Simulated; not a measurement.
**Phonon calculation of TeO2 (part 1 of 2)**

System: TeO2 (12 atoms in the cell).
Method: DFT, PBEsol, plane waves, PAW, no spin polarisation.

The structure derives from a Materials Project entry. The geometry comes from this level: PBEsol.

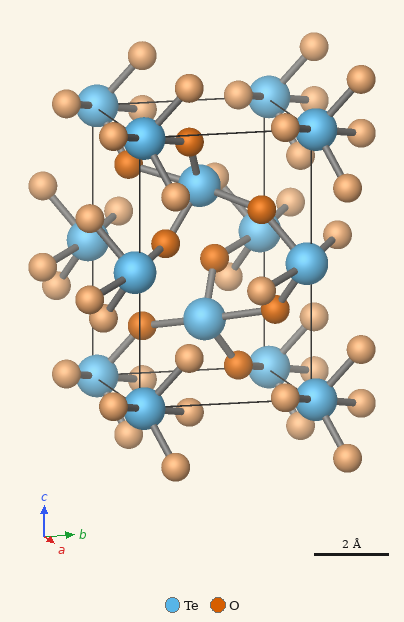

Fig. 1: The input geometry (ball-and-stick view of the cell of the calculation, seen slightly off an axis; neighbours outside the cell are drawn fainter). An atom can appear more than once, as a periodic image.

Input
```yaml
crystal:
  lattice:
    - [4.8379751298, 0.0, 0.0]
    - [0.0, 4.8379751298, 0.0]
    - [0.0, 0.0, 7.46951619]
  atoms:
    - { symbol: Te, position: [0.9793631706, 0.9793631706, 0.5] }
    - { symbol: Te, position: [0.5206368294, 0.4793631706, 0.75] }
    - { symbol: Te, position: [0.4793631706, 0.5206368294, 0.25] }
    - { symbol: Te, position: [0.0206368294, 0.0206368294, 0.0] }
    - { symbol: O, position: [0.7497379325, 0.8583066012, 0.3071034494] }
    - { symbol: O, position: [0.2502620675, 0.1416933988, 0.8071034494] }
    - { symbol: O, position: [0.8583066012, 0.7497379325, 0.6928965506] }
    - { symbol: O, position: [0.3583066012, 0.7502620675, 0.0571034494] }
    - { symbol: O, position: [0.1416933988, 0.2502620675, 0.1928965506] }
    - { symbol: O, position: [0.2497379325, 0.6416933988, 0.4428965506] }
    - { symbol: O, position: [0.7502620675, 0.3583066012, 0.9428965506] }
    - { symbol: O, position: [0.6416933988, 0.2497379325, 0.5571034494] }
kpoints:
  mp_grid: { grid: [4, 4, 4] }
hamiltonian:
  xc: pbesol
scf:
  occupations: { method: fixed }
phonons:
  method: dfpt
  dielectric: true
  qpoints: [[0, 0, 0]]
  rigid_motions: translations
```

Hardware: 1 × NVIDIA H100 80GB HBM3, 2 threads of AMD EPYC (Zen 3), 144 GiB of memory available, shared host.

Log
```
Engine: dft, x86_64-unknown-linux-gnu
Pseudopotentials: kind: paw
Pseudopotential: Te, paw, valence charge 16, recommended cutoff 420 eV (normal), Te.paw
Pseudopotential: O, paw, valence charge 6, recommended cutoff 420 eV (normal), O.paw
Functional definition: PBEsol
  exchange = pbesol_x
  correlation = pbesol_c
Crystal: 12 atoms, lattice volume = 174.832 Å³
Basis set: ecut = 420 eV, 3389 PW (Γ), exchange–correlation on 72×72×120 points (8 copies of the dense FFT grid, shifted against one another)
Bands: 68, of which v1, the nominal top of the filled ones, is band 56 counted from 1 (55 counted from 0)
Symmetry: 8 space group operations
k-points: 36 of 64 (irreducible under 1 space group operation, time reversal used)
Non-local potential: Te, projectors of the file, l = 0: 2, l = 1: 2, l = 2: 2, l = 3: 2
Non-local potential: O, projectors of the file, l = 0: 2, l = 1: 2, l = 2: 1
PAW form: soft (Blöchl's): semilocal exchange-correlation on the pseudo side does not see the compensation charge
PAW frozen core: Te, regenerated for the run's functional, and the local potential with it (the file was generated under x = pbe(κ = 0.804, μ = 0.2195149727645171), c = pbe(β = 0.06672455060314922))
PAW frozen core: O, regenerated for the run's functional, and the local potential with it (the file was generated under x = pbe(κ = 0.804, μ = 0.2195149727645171), c = pbe(β = 0.06672455060314922))
PAW one-centre angular grid: Te, 590 points (default); XC on 64 Gauss nodes
PAW one-centre angular grid: O, 110 points (default); XC on 64 Gauss nodes
Initial density: superposition of atomic densities (neutral atoms: chi_scale 0, normalization atom), corrected by the library's trained network
Initial wavefunctions: pseudopotential atomic-orbital guess
Functional: x = pbesol(κ = 0.804, μ = 0.12345679012345678), c = pbesol(β = 0.046)
SCF iter   1: F=—  HF=-32085.120393 eV  |F-HF|=—  |Δ(HF+E_count)|=         —  Δρ=1.44e-2  dr2=3.00e-1  ethr=1.77e-3  ⟨swp⟩=4.9  Hψ=8878  notcnv=0  defer=346
preconditioner: auto → Resta (q_TF=auto, 2.533 Å⁻¹)  ε∞=4.7  [insulator: Δε(μ)=2.817 eV  Ē_g=12.357 eV  n_scr=46 (ndim 8)  ℏωp=23.8 eV  f_vac=0.053  ε∞_Penn≈4.7]
SCF iter   2: F=—  HF=-32085.044755 eV  |F-HF|=—  |Δ(HF+E_count)|=   7.56e-2  Δρ=2.74e-3  dr2=7.45e-3  ethr=2.68e-4  ⟨swp⟩=2.0  Hψ=3610  notcnv=0  defer=347
SCF iter   3: F=—  HF=-32085.045124 eV  |F-HF|=—  |Δ(HF+E_count)|=   3.69e-4  Δρ=1.20e-3  dr2=1.80e-3  ethr=6.65e-6  ⟨swp⟩=2.0  Hψ=3288  notcnv=0  defer=357
SCF iter   4: F=—  HF=-32085.046114 eV  |F-HF|=—  |Δ(HF+E_count)|=   9.91e-4  Δρ=2.54e-4  dr2=1.45e-4  ethr=1.61e-6  ⟨swp⟩=3.0  Hψ=4287  notcnv=0  defer=357
SCF iter   5: F=—  HF=-32085.045582 eV  |F-HF|=—  |Δ(HF+E_count)|=   5.32e-4  Δρ=4.77e-5  dr2=5.71e-6  ethr=1.29e-7  ⟨swp⟩=2.0  Hψ=3148  notcnv=0  defer=303
SCF iter   6: F=—  HF=-32085.046177 eV  |F-HF|=—  |Δ(HF+E_count)|=   5.95e-4  Δρ=1.34e-5  dr2=3.34e-7  ethr=5.10e-9  ⟨swp⟩=2.0  Hψ=3495  notcnv=0  defer=276
SCF iter   7: F=—  HF=-32085.046178 eV  |F-HF|=—  |Δ(HF+E_count)|=   3.07e-7  Δρ=3.64e-6  dr2=2.60e-8  ethr=2.98e-10  ⟨swp⟩=2.0  Hψ=4156  notcnv=0  defer=277
SCF iter   8: F=—  HF=-32085.046178 eV  |F-HF|=—  |Δ(HF+E_count)|=   1.79e-8  Δρ=1.17e-6  dr2=2.25e-9  ethr=2.32e-11  ⟨swp⟩=2.0  Hψ=4211  notcnv=0  defer=277
SCF iter   9: F=—  HF=-32085.046178 eV  |F-HF|=—  |Δ(HF+E_count)|=  5.09e-10  Δρ=2.58e-7  dr2=1.01e-10  ethr=2.01e-12  ⟨swp⟩=2.0  Hψ=4215  notcnv=0  defer=277
SCF iter  10: F=-32085.046178 eV  HF=-32085.046178 eV  |F-HF|=7.28e-12  |Δ(HF+E_count)|=  8.00e-11  Δρ=4.15e-8  dr2=3.16e-12  ethr=1.00e-12  ⟨swp⟩=13.3  Hψ=14846  notcnv=0
SCF 1 converged in 10 iterations: F = -32085.046178 eV  dr2 = 3.16e-12
  greatest PAW one-centre occupation: 0.999 electrons in one spin orbital (limit 2), on the Te atom at site 1 (counted from 0), in its partial waves of l = 2
the response reads at least the filled bands of the reference SCF and the lowest empty band at each k-point, and that SCF's band table does not vouch for those bands. The notice of the band table in this run's record says why
NSCF: frozen V_eff on 18 k-points
NSCF: frozen V_eff on 18 k-points
DFPT response loops at q = (0, 0, 0) (fractional): preconditioner auto → Resta (q_TF=auto, 2.533 Å⁻¹)  ε∞=4.5 (no band partly filled); β = 1.00, the filter's whole step (`scf.mixing.beta` (0.50) is not read by the response loops at its default; to damp them type it under 1.00, their step now; it binds the ground state too); Anderson in place of MSR1; while a model of the screening serves, it and β = 1 on shorter waves in the place of filter and β
DFPT response loops at Γ: preconditioner auto → Resta (q_TF=auto, 2.533 Å⁻¹)  ε∞=4.5 (no band partly filled); β = 1.00, the filter's whole step (`scf.mixing.beta` (0.50) is not read by the response loops at its default; to damp them type it under 1.00, their step now; it binds the ground state too); Broyden in place of MSR1
── the response to a field inside a basis, on 4×4×4 k-points: an SCF that follows is theirs, and a resumed run solves both again ──
Bands: 57, of which v1, the nominal top of the filled ones, is band 56 counted from 1 (55 counted from 0)
k-points: 6 of 64 (time reversal used)
Initial density: handed on by an earlier stage of this run
Initial wavefunctions: pseudopotential atomic-orbital guess (no wavefunctions were taken with the density)
Eigensolver: Dense (6 Hₖ)
SCF iter   1: F=—  HF=-32084.730897 eV  |F-HF|=—  |Δ(HF+E_count)|=         —  Δρ=6.58e-4  dr2=2.23e-4  ethr=1.00e-1
preconditioner: auto → Resta (q_TF=auto, 2.533 Å⁻¹)  ε∞=6.5  [insulator: Δε(μ)=3.068 eV  Ē_g=10.192 eV  n_scr=46 (ndim 8)  ℏωp=23.8 eV  f_vac=0.045  ε∞_Penn≈6.5]
SCF iter   2: F=—  HF=-32084.730958 eV  |F-HF|=—  |Δ(HF+E_count)|=   6.02e-5  Δρ=3.04e-4  dr2=5.83e-5  ethr=1.99e-7
SCF iter   3: F=—  HF=-32084.730998 eV  |F-HF|=—  |Δ(HF+E_count)|=   4.01e-5  Δρ=1.21e-4  dr2=1.03e-5  ethr=5.21e-8
SCF iter   4: F=—  HF=-32084.731002 eV  |F-HF|=—  |Δ(HF+E_count)|=   4.26e-6  Δρ=2.35e-5  dr2=1.20e-6  ethr=9.23e-9
SCF iter   5: F=-32084.731002 eV  HF=-32084.731002 eV  |F-HF|=9.08e-8  |Δ(HF+E_count)|=   3.82e-7  Δρ=7.40e-6  dr2=8.13e-8  ethr=1.07e-9
SCF 1 converged in 5 iterations: F = -32084.731002 eV  dr2 = 8.13e-8
  greatest PAW one-centre occupation: 0.999 electrons in one spin orbital (limit 2), on the Te atom at site 2 (counted from 0), in its partial waves of l = 2
DFPT response loops at Γ: preconditioner auto → Resta (q_TF=auto, 2.533 Å⁻¹)  ε∞=4.4 (no band partly filled); β = 1.00, the filter's whole step (`scf.mixing.beta` (0.50) is not read by the response loops at its default; to damp them type it under 1.00, their step now; it binds the ground state too); Broyden in place of MSR1
WARN: field response: ε∞ stands inside a basis, on 4×4×4 points; the force constants stand on the 4×4×4 k-mesh, whose period is 13.33 times the interband length at k = (0.2500, 0.2500, 0.0000), direct gap 2.961 eV, under 14: take them and everything formed from them as unconverged, and compare with a denser kpoints.mp_grid
SCF converged after 10 iterations
Free energy (F): -32085.046178 eV
Harris-Foulkes:  -32085.046178 eV  (|F-HF|=7.28e-12)
Internal energy: -32085.046178 eV  (E = F + TS)
E sigma→0 (E₀):  -32085.046178 eV
Fermi energy:    8.105879 eV
--- Per-component energies (eV) ---
  E_band       = -1078.334785
  E_kinetic    = 2124.080868
  E_local      = -7524.451020  (includes V_loc(G=0)·N_el)
  E_nonlocal   = -845.577191
  E_hartree    = 4068.430326
  E_xc         = -1075.648976
  E_vxc        = -1163.620506  (∫ρ·V_xc dr)
  E_paw        = -19557.601835  (= ΣΔE_a)
  E_vpaw       = -1805.646300  (= ΣTr[D̂ρ^β])
  E_aug_tail   = 0.018747  (compensation charges beyond the density's cutoff)
  E_ewald      = -9276.078659
  E_core_change = 1.781564  (= ΣΔE_core)
  E_smearing   = -0.000000  (= −TS)
  E_closure    = 0.000000  (closes the sum)
  Σ components = -32085.046178   (vs F -32085.046178, Δ=0.00e0)
--- Band table (eV; the first three rows and the last of 36) ---
  k-point 0: bands = ["-29.1746", "-29.1579", "-29.1579", "-29.1550", "-29.1246", "-29.1239", "-29.1218", "-29.1218", "-29.0747", "-29.0746", "-29.0687", "-29.0687", "-29.0265", "-29.0235", "-29.0235", "-29.0217", "-28.9833", "-28.9749", "-28.9749", "-28.9736", "-11.6010", "-10.4122", "-10.4122", "-9.1261", "-9.1261", "-9.1114", "-9.0615", "-8.9747", "-3.6563", "-2.2600", "-2.2600", "1.5022", "1.7119", "2.6672", "2.9613", "2.9613", "3.3468", "3.4615", "3.7832", "3.7832", "5.0399", "5.0558", "5.1783", "5.1783", "5.4553", "6.0113", "6.0113", "6.2273", "6.4338", "6.7017", "6.8839", "6.8839", "7.1630", "7.1630", "7.4239", "7.8528", "11.3432", "12.2818", "12.2818", "12.8118", "13.4652", "13.4652", "13.8956", "14.4467", "14.6833", "14.6833", "15.0987", "15.8825"]
  k-point 1: bands = ["-29.1728", "-29.1626", "-29.1551", "-29.1547", "-29.1243", "-29.1236", "-29.1223", "-29.1220", "-29.0738", "-29.0737", "-29.0696", "-29.0696", "-29.0262", "-29.0245", "-29.0227", "-29.0218", "-28.9824", "-28.9772", "-28.9737", "-28.9735", "-11.5143", "-10.8780", "-9.9411", "-9.2304", "-9.1606", "-9.1244", "-9.0427", "-8.9211", "-3.6153", "-2.9907", "-1.2726", "1.0381", "1.6073", "2.3891", "2.8965", "3.3390", "3.5749", "3.7068", "3.7279", "4.1216", "4.7104", "4.7982", "5.1883", "5.1937", "5.2295", "5.7343", "6.0579", "6.2016", "6.4461", "6.4680", "6.9680", "7.0230", "7.3278", "7.4732", "7.5453", "7.9202", "11.4973", "12.0586", "12.7576", "12.8350", "12.9655", "13.3706", "13.7411", "14.3690", "14.3977", "14.6064", "15.2886", "16.0399"]
```

Cost: the PBEsol phonon run behind this took 67 s (wall time) on one NVIDIA H100 GPU, with 2 threads of AMD EPYC 7R13 (Zen 3). The machine was shared, and the program was a development build.
